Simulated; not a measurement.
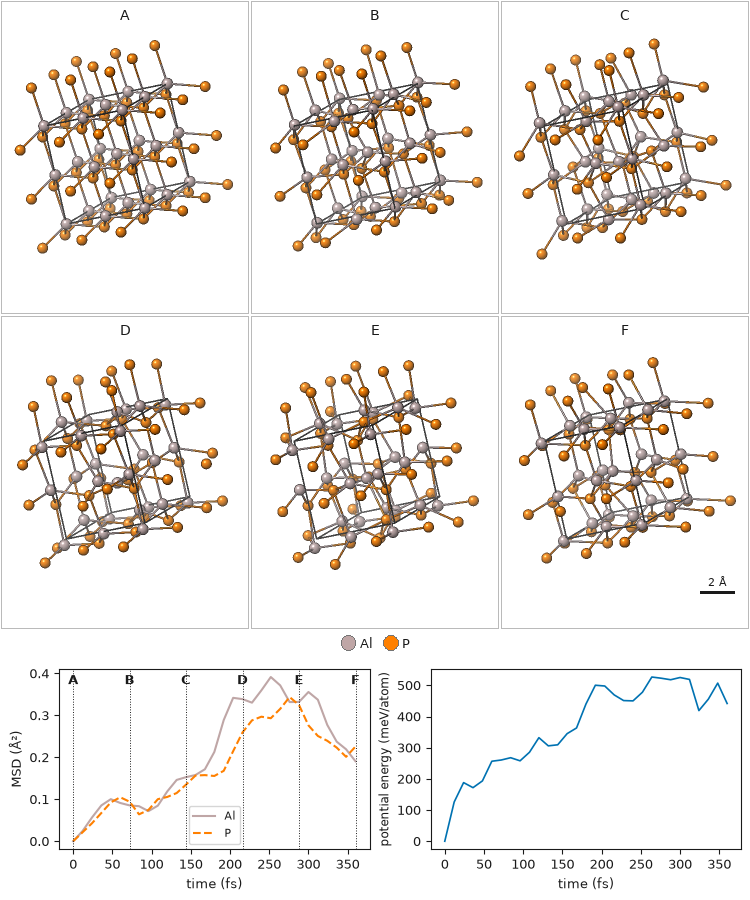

A Born-Oppenheimer molecular dynamics run of a 16-atom cell of AlP (set up in F-43m), 360 fs long. Frames (A at 0 fs, B at 72 fs, C at 144 fs, D at 216 fs, E at 288 fs, F at 360 fs) and the history of the run. The picture is a ball-and-stick view of the reduced simulation cell, seen slightly off an axis. Bonds to atoms that aren't drawn are left out. Lengths and directions refer to the drawn axes.

The calculation used DFT PBE, scalar-relativistic, plane waves, PAW. Settings: plane-wave cutoff 420 eV; k-point mesh 2 × 2 × 2; Fermi-Dirac smearing 0.224 eV; volume 1.1 times that of the reference cell; Langevin thermostat and barostat (NPT); set temperature 2600 K; time step 12 fs; friction 0.05 per fs; target pressure 0 GPa.

Input
```yaml
crystal:
  lattice:
    - [5.6269589094, 0.0, 5.6269589094]
    - [5.6269589094, 5.6269589094, 0.0]
    - [0.0, 5.6269589094, 5.6269589094]
  atoms:
    - { symbol: Al, position: [0.0, 0.0, 0.0] }
    - { symbol: Al, position: [0.0, 0.5, 0.0] }
    - { symbol: Al, position: [0.5, 0.0, 0.0] }
    - { symbol: Al, position: [0.5, 0.5, 0.0] }
    - { symbol: Al, position: [0.0, 0.0, 0.5] }
    - { symbol: Al, position: [0.0, 0.5, 0.5] }
    - { symbol: Al, position: [0.5, 0.0, 0.5] }
    - { symbol: Al, position: [0.5, 0.5, 0.5] }
    - { symbol: P, position: [0.375, 0.375, 0.375] }
    - { symbol: P, position: [0.375, 0.875, 0.375] }
    - { symbol: P, position: [0.875, 0.375, 0.375] }
    - { symbol: P, position: [0.875, 0.875, 0.375] }
    - { symbol: P, position: [0.375, 0.375, 0.875] }
    - { symbol: P, position: [0.375, 0.875, 0.875] }
    - { symbol: P, position: [0.875, 0.375, 0.875] }
    - { symbol: P, position: [0.875, 0.875, 0.875] }
basis:
  ecutwfc: 420
kpoints:
  mp_grid: { grid: [2, 2, 2], shift: [0.5, 0.5, 0.5] }
hamiltonian:
  xc: pbe
scf:
  occupations: { method: fermi_dirac, width: 0.2241 }
  lower_state_search: "off"
  convergence: { dr2_threshold: 1.0e-07 }
output:
  forces: true
  stress: true
md:
  timestep: 12.0
  n_steps: 30
  ensemble: npt_langevin
  temperature: 2600.0
  initial_velocities: maxwell_boltzmann
  seed: 76297
  friction: 0.05
  pressure: 0.0
```

Command:
```bash
dft run input.yaml --threads 4 --pin off --max-ram 5120MiB --backend cpu --events-out ev --progress --plain --runs-dir out
```

Q: Describe the run.

A: Root-mean-square distances from the starting positions over the second half, with the common drift of all atoms taken out: Al 0.55 Å, P 0.50 Å. Against the typical shortest distance between atoms in the first frame, about 2.4 Å these are large excursions, but over 360 fs one can't yet tell strong vibration from the start of diffusion. The mean temperature in the second half is 2391 K (standard deviation 441 K). The potential energy in the second half lies on average 483 meV per atom above the first frame. The mean pressure there is −0.4 GPa. The volume ends −1.4 % from the start. The conserved quantity moves between −10 and 41 meV per atom from its start, in jumps that begin near 0 fs. That is too much for reliable dynamics. The time step of 12 fs is long for the fastest vibrations here (lightest element aluminium).

The run took roughly 6 core-minutes on a shared host.
